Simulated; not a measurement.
```xyz
8
Lattice="3.7988 0.0000 0.0000 0.0000 3.7988 0.0000 0.0000 0.0000 6.4454" Properties=species:S:1:pos:R:3 pbc="T T T"
Ca    0.0000    0.0000    0.0000
F     0.0000    1.8994    1.6113
F     1.8994    0.0000    1.6113
F     0.0000    0.0000    3.2227
Ca    1.8994    1.8994    3.2227
F     1.8994    0.0000    4.8340
F     0.0000    1.8994    4.8340
F     1.8994    1.8994    0.0000
```

Space group I4/mmm (the run itself found P4/mmm); a cell that goes back to a database of computed crystals (as listed there, or changed since), not necessarily the ambient phase; computed pressure about −3 GPa in this cell; spin-polarised.

The calculation used an electronic-structure code, DFT PBEsol, scalar-relativistic, plane waves, PAW.

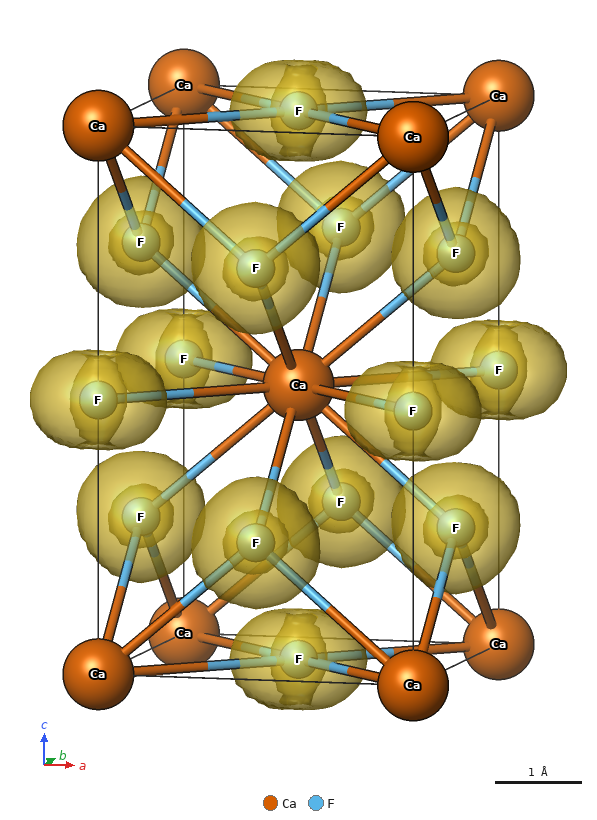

CaF$_{3}$. Isosurface of the electron localisation function at 0.75 (yellow), seen slightly off an axis. Only the valence region is drawn (cores and ρ < 0.01 e/Å³ removed). Sticks mark near contacts.

> Identify the bonds, lone pairs and shells in this picture.

At this value the surface marks out six regions wrapped around F (the valence shell of each), counted in one cell of 8 atoms. Any copies at cell faces, edges or corners count once.

Values along some short contacts:
Ca–F (2.49 Å): the ELF is about 0.05 at the midpoint: no shared electron pair shows on this line. Ca–F (2.69 Å): the ELF is about 0 at the midpoint; no shared electron pair shows on this line.

> Does the calculation give a band gap?

It is metallic or semimetallic at this level of theory: no gap opens.

The PBEsol single point behind this (8 atoms in its input) needed 2.4 min of wall time on one thread of Intel Xeon at 2.5 GHz (Skylake/Cascade Lake), with a peak memory of 0.99 GiB. Command: `dft run input.yaml --threads 1 --pin off --max-ram 2560MiB --backend cpu --events-out ev --progress --plain --runs-dir out`. The host was shared, and the program was a development build.
